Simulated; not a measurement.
# Two runs on Ti$_{2}$O

System: Ti$_{2}$O (P-3m1, 3 atoms in the cell).
Method of the first run: DFT PBE, scalar-relativistic, plane waves, PAW, no spin polarisation.

The structure derives from an entry of the Crystallography Open Database. Text and figures count atoms from 1; the logs count them from 0 in places.

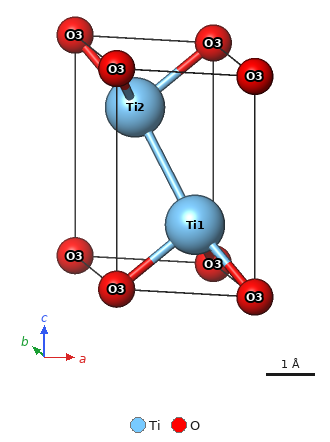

**Figure 1.** The input geometry (ball-and-stick view of the cell of the calculation, seen slightly off an axis; atoms are numbered from 1 in the order of the input).

## Input file, the first run
```yaml
crystal:
  lattice:
    - [2.9832042307, 0.0, 0.0]
    - [-1.4916021154, 2.5835306485, 0.0]
    - [0.0, 0.0, 4.7876116412]
  atoms:
    - { symbol: Ti, position: [0.6666666667, 0.3333333333, 0.265102808] }
    - { symbol: Ti, position: [0.3333333333, 0.6666666667, 0.734897192] }
    - { symbol: O, position: [0.0, 0.0, 0.0] }
basis:
  ecutwfc: 420
kpoints:
  mp_grid: { grid: [18, 18, 10] }
hamiltonian:
  xc: pbe
scf:
  occupations: { method: gaussian, width: 0.1 }
output:
  forces: true
  stress: true
  eigenvalues: true
  write_density: true
  write_potential: true
  elf: true
  volumetric_format: npy
relax:
  adjacent_minimum: "off"
  f_tol: 0.005
  max_steps: 80
  cell: { stress_tol: 0.05 }
```

Command:
```bash
dft run input.yaml --threads 1 --pin off --max-ram 2560MiB --backend cpu --events-out ev --progress --plain --runs-dir out
```

Hardware: 1 thread of Intel Xeon @ 2.70GHz, 189 GiB of memory available, shared host.

## Output, shortened to warnings, some set-up lines, iterations and results (the first run)
```
Basis set: ecut = 420 eV, 713 PW (Γ), exchange–correlation on 40×40×72 points (8 copies of the dense FFT grid, shifted against one another)
Symmetry: 12 space group operations
k-points: 330 of 3240
Initial density: superposition of atomic densities (neutral atoms: chi_scale 0, normalization atom), corrected by the library's trained network
[...]
SCF iter   1: F=—  HF=-5569.709602 eV  |F-HF|=—  |Δ(HF+E_count)|=         —  Δρ=7.21e-3  dr2=1.75e-2  ethr=1.77e-3  ⟨swp⟩=4.2  Hψ=23604  notcnv=0
SCF iter   2: F=—  HF=-5569.707597 eV  |F-HF|=—  |Δ(HF+E_count)|=   2.00e-3  Δρ=4.16e-3  dr2=7.84e-3  ethr=5.82e-5  ⟨swp⟩=1.0  Hψ=8910  notcnv=0
SCF iter   3: F=—  HF=-5569.706312 eV  |F-HF|=—  |Δ(HF+E_count)|=   1.28e-3  Δρ=8.68e-4  dr2=6.62e-4  ethr=2.61e-5  ⟨swp⟩=2.0  Hψ=7274  notcnv=0
SCF iter   4: F=—  HF=-5569.706144 eV  |F-HF|=—  |Δ(HF+E_count)|=   1.68e-4  Δρ=3.48e-4  dr2=8.70e-5  ethr=2.21e-6  ⟨swp⟩=2.0  Hψ=8185  notcnv=0
SCF iter   5: F=—  HF=-5569.706143 eV  |F-HF|=—  |Δ(HF+E_count)|=   7.39e-7  Δρ=1.02e-4  dr2=3.68e-6  ethr=2.90e-7  ⟨swp⟩=2.0  Hψ=8029  notcnv=0
[... 32 lines ...]
SCF iter   5: F=-5569.706761 eV  HF=-5569.706761 eV  |F-HF|=9.09e-13  |Δ(HF+E_count)|=  7.28e-12  Δρ=4.07e-8  dr2=6.18e-13  ethr=1.00e-12  ⟨swp⟩=1.0  Hψ=6270  notcnv=0
SCF iter   6: F=-5569.706761 eV  HF=-5569.706761 eV  |F-HF|=9.09e-13  |Δ(HF+E_count)|=    0.00e0  Δρ=1.53e-8  dr2=8.37e-14  ethr=1.00e-12  ⟨swp⟩=1.0  Hψ=6270  notcnv=0
SCF iter   7: F=-5569.706761 eV  HF=-5569.706761 eV  |F-HF|=9.09e-13  |Δ(HF+E_count)|=    0.00e0  Δρ=5.37e-9  dr2=1.53e-14  ethr=1.00e-12  ⟨swp⟩=2.9  Hψ=19447  notcnv=0
SCF 5 converged in 7 iterations: F = -5569.706761 eV  dr2 = 1.53e-14
relax step   5: F+E_penalty+E_count = -5569.70676102 eV  Δ(F+E_penalty+E_count) = -7.463e-5 eV  max|allowed force component| = 1.726e-3 eV/Å  Δτ_max = 0.0000 Å  P = -0.018 …
basis re-selected at this cell: Δ(F+E_penalty+E_count) = -7.463e-5 eV, ΔP = +0.004 GPa vs the last step (what re-selecting the basis moved, of the pressure what is left beyond the Pulay correction that the steps carried, after the strain that the cell walked since its last selection, with what the …
SCF converged after 7 iterations
Free energy (F): -5569.706761 eV
Harris-Foulkes:  -5569.706761 eV  (|F-HF|=9.09e-13)
Internal energy: -5569.701274 eV  (E = F + TS)
E sigma→0 (E₀):  -5569.704017 eV
Entropy (-TS):   -0.005487 eV (-1.829 meV/atom)
Fermi energy:    15.086716 eV
--- Per-component energies (eV) ---
  E_band       = -268.791011
  E_kinetic    = 722.442302
  E_local      = -1780.998307  (includes V_loc(G=0)·N_el)
  E_nonlocal   = 63.048406
  E_hartree    = 721.856493
  E_xc         = -270.341101
  E_vxc        = -340.355467  (∫ρ·V_xc dr)
  E_paw        = -2252.890245  (= ΣΔE_a)
  E_vpaw       = -376.643588  (= ΣTr[D̂ρ^β])
  E_aug_tail   = 0.002657  (compensation charges beyond the density's cutoff)
  E_ewald      = -2772.821479
  E_smearing   = -0.005487  (= −TS)
  E_closure    = -0.000000  (closes the sum)
  Σ components = -5569.706761   (vs F -5569.706761, Δ=0.00e0)
--- Forces (eV/Å), atoms counted from 1 ---
  atom   1  Ti    -0.00000000     0.00000000     0.00172622
  atom   2  Ti     0.00000000    -0.00000000    -0.00172622
  atom   3  O     -0.00000000    -0.00000000     0.00000000
  max |Σ_I F_I| component: 1.39e-17 eV/Å
--- Stress (GPa, compression-positive) ---
       -0.027145      -0.000000      -0.000000
       -0.000000      -0.027145      -0.000000
       -0.000000      -0.000000       0.000956
  P = ⅓ Tr σ = -0.0178 GPa (-0.178 kbar)
--- Relaxed structure (4 steps of the walk, 4 accepted, 1 SCFs on fresh bases) ---
  F+E_penalty+E_count = -5569.70676102 eV   max|allowed force component| = 1.726e-3 eV/Å   (the final SCF, on the basis selected at the relaxed cell)
  cell:  # Å, volume = 36.9304 Å³
    - [2.9789705318820263, 2.8826636741758167e-11, 4.602075062770777e-34]
    - [-1.4894852659659776, 2.5798641577206625, 1.3641018125888406e-33]
    - [7.385665358224164e-34, 2.9542661432896648e-33, 4.8053027722804]
  atoms:
    - { symbol: Ti, position: [0.6666666666666665, 0.33333333333333326, 0.2661701761237714] }
[...]
```

For the second run the input was changed thus:
```diff
+  hubbard: { sites: [{ species: Ti, l: d, u_eff: 1.0 }], double_counting: fll }
-  write_density: true
-  write_potential: true
-  elf: true
-  volumetric_format: npy
```

How does the second run compare with the first run?

The total energies belong to different models, so their difference says nothing on which is more stable or more accurate. The volume per atom goes from 12.31 to 12.38 Å³. The SCF takes 42 iterations over all geometry steps against 32. On the same kind of shared host the second run took about 2.5 times as long. The two runs start from different initial densities, which also moves the count.

## Output, shortened to warnings, some set-up lines, iterations and results (the second run)
```
Basis set: ecut = 420 eV, 713 PW (Γ), exchange–correlation on 40×40×72 points (8 copies of the dense FFT grid, shifted against one another)
Symmetry: 12 space group operations
k-points: 330 of 3240
Initial density: superposition of atomic densities (chi_scale 0.1, normalization cell, long waves of neutral atoms under a Hubbard term (reshape's long-wave potential 0.13 eV rms, cloud 2.26 Å wide))
[...]
SCF iter   1: F=—  HF=-5570.893212 eV  |F-HF|=—  |Δ(HF+E_count)|=         —  Δρ=1.55e-1  dr2=1.69e1  ethr=3.10e-3  ⟨swp⟩=4.2  Hψ=23456  notcnv=0
SCF iter   2: F=—  HF=-5568.646910 eV  |F-HF|=—  |Δ(HF+E_count)|=    2.25e0  Δρ=6.26e-2  dr2=3.24e0  ethr=3.10e-3  ⟨swp⟩=2.8  Hψ=13180  notcnv=0
SCF iter   3: F=—  HF=-5568.162121 eV  |F-HF|=—  |Δ(HF+E_count)|=   4.85e-1  Δρ=3.24e-2  dr2=1.72e0  ethr=3.10e-3  ⟨swp⟩=2.0  Hψ=12252  notcnv=0
SCF iter   4: F=—  HF=-5567.686753 eV  |F-HF|=—  |Δ(HF+E_count)|=   4.75e-1  Δρ=1.01e-2  dr2=9.23e-2  ethr=3.10e-3  ⟨swp⟩=2.3  Hψ=9958  notcnv=0
SCF iter   5: F=—  HF=-5567.667365 eV  |F-HF|=—  |Δ(HF+E_count)|=   1.94e-2  Δρ=2.83e-3  dr2=2.48e-3  ethr=3.08e-4  ⟨swp⟩=2.0  Hψ=11095  notcnv=0
[... 48 lines ...]
SCF iter   2: F=—  HF=-5567.670377 eV  |F-HF|=—  |Δ(HF+E_count)|=  9.20e-10  Δρ=1.16e-6  dr2=5.61e-10  ethr=4.27e-12  ⟨swp⟩=2.0  Hψ=10582  notcnv=0
SCF iter   3: F=—  HF=-5567.670377 eV  |F-HF|=—  |Δ(HF+E_count)|=  4.55e-12  Δρ=7.90e-7  dr2=2.57e-10  ethr=1.87e-12  ⟨swp⟩=2.0  Hψ=8062  notcnv=0
SCF iter   4: F=-5567.670377 eV  HF=-5567.670377 eV  |F-HF|=9.09e-12  |Δ(HF+E_count)|=  4.91e-11  Δρ=1.41e-7  dr2=1.28e-11  ethr=1.00e-12  ⟨swp⟩=4.0  Hψ=26945  notcnv=0
SCF 8 converged in 4 iterations: F = -5567.670377 eV  dr2 = 1.28e-11
relax step   8: F+E_penalty+E_count = -5567.67037734 eV  Δ(F+E_penalty+E_count) = -3.702e-6 eV  max|allowed force component| = 1.569e-6 eV/Å  Δτ_max = 0.0000 Å  P = +0.001 …
basis re-selected at this cell: Δ(F+E_penalty+E_count) = -3.702e-6 eV, ΔP = +0.000 GPa vs the last step (what re-selecting the basis moved, of the pressure what is left beyond the Pulay correction that the steps carried, after the strain that the cell walked since its last selection, with what the …
SCF converged after 4 iterations
Free energy (F): -5567.670377 eV
Harris-Foulkes:  -5567.670377 eV  (|F-HF|=9.09e-12)
Internal energy: -5567.664826 eV  (E = F + TS)
E sigma→0 (E₀):  -5567.667602 eV
Entropy (-TS):   -0.005552 eV (-1.851 meV/atom)
Fermi energy:    15.145602 eV
--- Per-component energies (eV) ---
  E_band       = -271.121202
  E_kinetic    = 721.791550
  E_local      = -1783.410977  (includes V_loc(G=0)·N_el)
  E_nonlocal   = 62.628566
  E_hartree    = 721.538751
  E_xc         = -270.265473
  E_vxc        = -340.242808  (∫ρ·V_xc dr)
  E_hubbard    = 2.029913  (on-site DFT+U / exact-exchange correction)
  E_vhub       = 1.197312  (the Hubbard potential's part of the band-sum identity)
  E_paw        = -2252.583557  (= ΣΔE_a)
  E_vpaw       = -376.165062  (= ΣTr[D̂ρ^β])
  E_aug_tail   = 0.002675  (compensation charges beyond the density's cutoff)
  E_ewald      = -2769.396275
  E_smearing   = -0.005552  (= −TS)
  E_closure    = 0.000000  (closes the sum)
  Σ components = -5567.670377   (vs F -5567.670377, Δ=0.00e0)
--- Forces (eV/Å), atoms counted from 1 ---
  atom   1  Ti    -0.00000000     0.00000000     0.00000157
  atom   2  Ti     0.00000000    -0.00000000    -0.00000157
  atom   3  O      0.00000000    -0.00000000     0.00000000
  max |Σ_I F_I| component: 4.63e-18 eV/Å
--- Stress (GPa, compression-positive) ---
       -0.000115       0.000000       0.000000
        0.000000      -0.000115       0.000000
        0.000000       0.000000       0.001898
  P = ⅓ Tr σ = 0.0006 GPa (0.006 kbar)
Occupation matrices written to [file]
--- Relaxed structure (6 steps of the walk, 6 accepted, 2 SCFs on fresh bases) ---
  F+E_penalty+E_count = -5567.67037734 eV   max|allowed force component| = 1.569e-6 eV/Å   (the final SCF, on the basis selected at the relaxed cell)
  cell:  # Å, volume = 37.1407 Å³
    - [2.9812517604892577, 2.884871134626169e-11, -1.4956743953092098e-33]
    - [-1.4906258802696126, 2.581839759646354, 3.7369726334132076e-33]
[...]
```

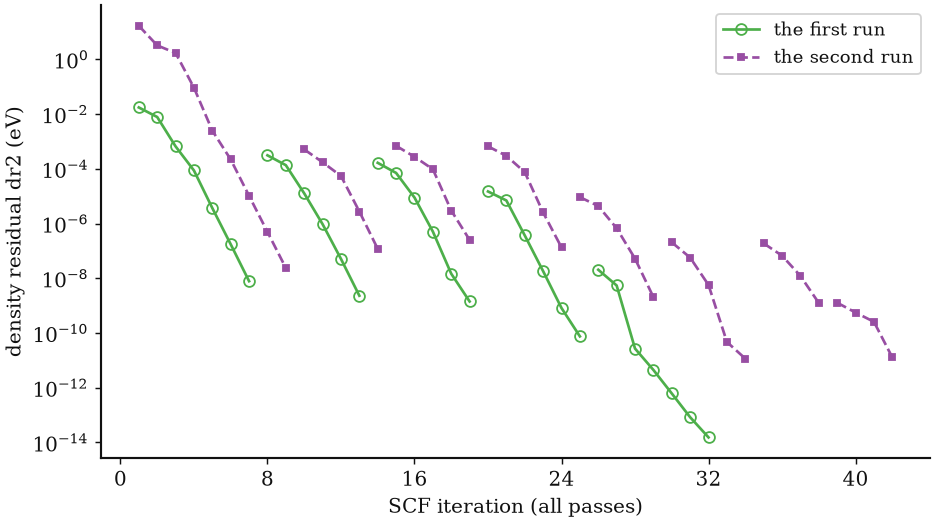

**Figure 2.** Convergence of the two runs: density residual dr2 against the SCF iteration. A break in a curve parts two SCF passes. The first run takes 32 iterations in all, and the second run takes 42.

## The two runs side by side

| quantity | the first run | the second run |
| --- | --- | --- |
| outcome | converged | converged |
| free energy per atom (eV) | −1856.5689 | −1855.8901 |
| energy per atom, smearing taken to zero (eV) | −1856.5680 | −1855.8892 |
| gap on the mesh (eV) | 0.00 | 0.00 |
| pressure (GPa) | −0.02 | 0.00 |
| volume per atom (Å³) | 12.31 | 12.38 |
| largest force (eV/Å) | 0.002 | 0.000 |
| SCF iterations | 32 | 42 |
| irreducible k-points | 330 | 330 |
| wall time (shared host) | 75 s | 3.1 min |
